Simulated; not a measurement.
```cif
data_structure
_symmetry_space_group_name_H-M 'P 1'
_symmetry_Int_Tables_number 1
_cell_length_a 7.5553
_cell_length_b 7.5553
_cell_length_c 7.5553
_cell_angle_alpha 90.000
_cell_angle_beta 90.000
_cell_angle_gamma 90.000
_cell_volume 431.28
loop_
_atom_site_label
_atom_site_type_symbol
_atom_site_fract_x
_atom_site_fract_y
_atom_site_fract_z
_atom_site_occupancy
Sc1 Sc 0.00000 0.00000 0.00000 1
Sc2 Sc 0.50000 0.50000 0.00000 1
Sc3 Sc 0.50000 0.00000 0.50000 1
Sc4 Sc 0.00000 0.50000 0.50000 1
Sc5 Sc 0.25000 0.25000 0.25000 1
Sc6 Sc 0.75000 0.75000 0.25000 1
Sc7 Sc 0.75000 0.25000 0.75000 1
Sc8 Sc 0.25000 0.75000 0.75000 1
Al1 Al 0.62500 0.12500 0.12500 1
Al2 Al 0.12500 0.62500 0.12500 1
Al3 Al 0.12500 0.12500 0.62500 1
Al4 Al 0.62500 0.62500 0.62500 1
Al5 Al 0.62500 0.37500 0.37500 1
Al6 Al 0.12500 0.87500 0.37500 1
Al7 Al 0.12500 0.37500 0.87500 1
Al8 Al 0.62500 0.87500 0.87500 1
Al9 Al 0.87500 0.12500 0.37500 1
Al10 Al 0.37500 0.62500 0.37500 1
Al11 Al 0.37500 0.12500 0.87500 1
Al12 Al 0.87500 0.62500 0.87500 1
Al13 Al 0.87500 0.37500 0.12500 1
Al14 Al 0.37500 0.87500 0.12500 1
Al15 Al 0.37500 0.37500 0.62500 1
Al16 Al 0.87500 0.87500 0.62500 1
```

Space group Fd-3m; a structure from a database of computed crystals, not necessarily the ambient phase.

The calculation used DFT PBEsol, scalar-relativistic, plane waves, PAW.

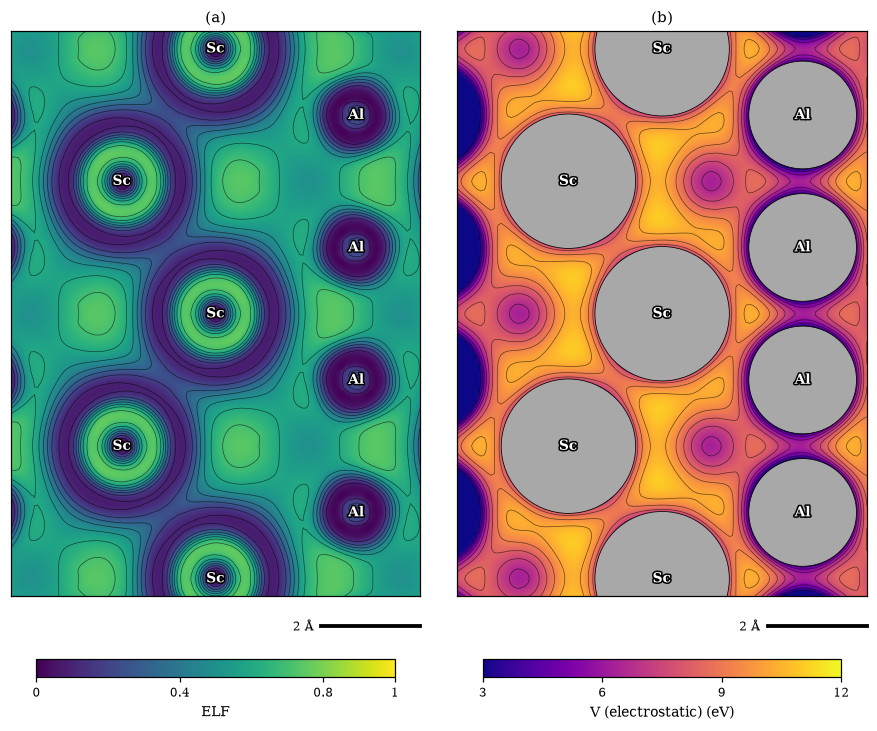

ScAl₂. (a) electron localisation function; (b) electrostatic potential energy of an electron on the (101) plane of the conventional cell. Grey discs cover the atomic cores in the potential map.

Core electrons are frozen (PAW), and the valence fields are smoothed inside the atomic spheres.

What do the fields say about this system?

Atoms in the plane: Sc and Al. Al–Al (2.67 Å): the ELF peaks at about 0.70 between the atoms. Sc–Al (3.13 Å): the ELF peaks at about 0.60 in the valence shell of Al, 1.1 Å from its nucleus, and is about 0.35 at the midpoint. Sc–Sc (3.27 Å): the ELF is about 0.25 at the midpoint; no localised pair shows between them. The features right at Sc lie inside the PAW spheres, where the map follows smoothed inner orbitals and isn't to be read closely. Outside the cores the potential energy rises away from the atoms and is highest about 1.8 Å from the nearest atoms; its zero is arbitrary.

Does the calculation give a band gap?

It has no gap at the Fermi level at this level of theory.

Cost: the PBEsol single point behind this (6 atoms in its input) needed 9.8 s of wall time on one thread of Intel Xeon at 2.5 GHz (Skylake/Cascade Lake), with a peak memory of 0.41 GiB. The command was `dft run input.yaml --threads 1 --pin off --max-ram 2560MiB --backend cpu --events-out ev --progress --plain --runs-dir out`. The host was shared, and the program was a development build.
